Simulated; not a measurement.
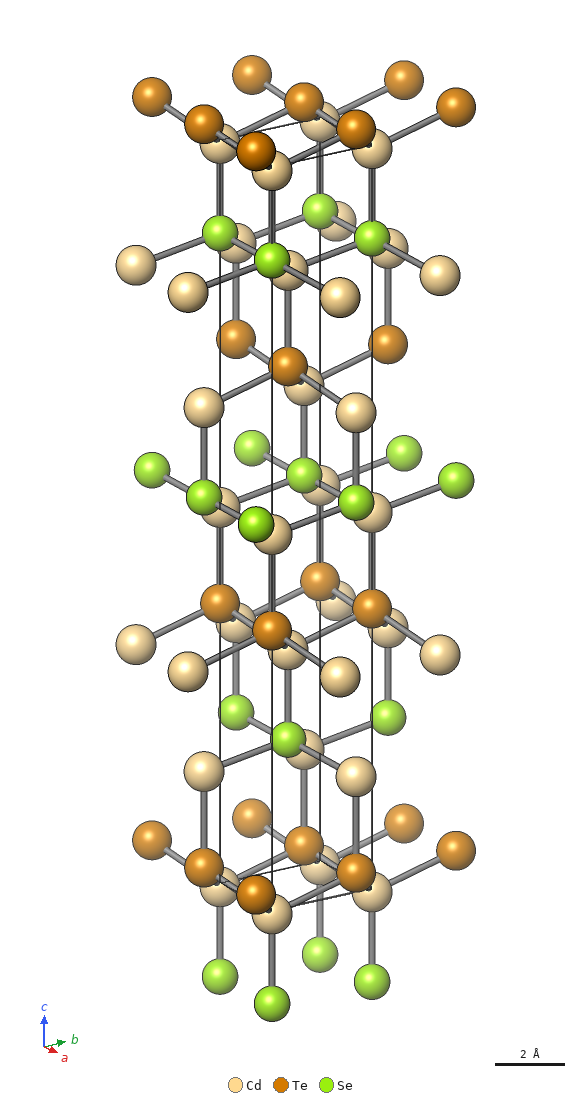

A ball-and-stick rendering, viewed slightly off an axis. Thin lines show the conventional unit cell, with boundary atoms drawn in all their periodic places. Atoms just outside the outline that bond to atoms inside are added.

Cd2TeSe, space group R3m (No. 160), a = 4.491 Å, b = 4.491 Å, c = 21.990 Å, α = 90.00°, β = 90.00°, γ = 120.00°. Provenance: a structure listed in the Materials Project. Earlier steps of the study may have refined or changed the cell and positions. A calculation with the program used it as input.

This one geometry was computed with an electronic-structure code (DFT, plane waves, PAW) at four levels of theory: PBE0, r2SCAN, PBE and HSE06. It was relaxed beforehand with r2SCAN.

Question: How does the band gap change with the level of theory?

Answer: PBE: a gap of 0.20 eV, direct; r2SCAN: a gap of 0.64 eV, direct; HSE06: a gap of 1.04 eV, direct; PBE0: a gap of 1.65 eV, direct.

Question: Collect the results in a table.

Answer:
| level | cutoff (eV) | k-mesh of the run's cell | gap (eV) | pressure (GPa) |
| --- | --- | --- | --- | --- |
| PBE0 | 420 | 4×4×4 | 1.65 | 0.1 |
| r2SCAN | 500 | 6×6×6 | 0.64 | 0.0 |
| PBE | 420 | 6×6×6 | 0.20 | 1.2 |
| HSE06 | 420 | 4×4×4 | 1.04 | 0.2 |

Gaps are taken on the k-mesh, the band path or extra points of each run.

Wall time of the runs with 4 atoms in the input: PBE band structure, 32 s; r2SCAN single point, 39 s; HSE06 single point, 6.8 min; PBE0 single point, 7.3 min. They ran on 2 threads of Arm Neoverse N1. The times give a sense of scale, and aren't a controlled comparison. The hosts were shared, and the program was a development build.
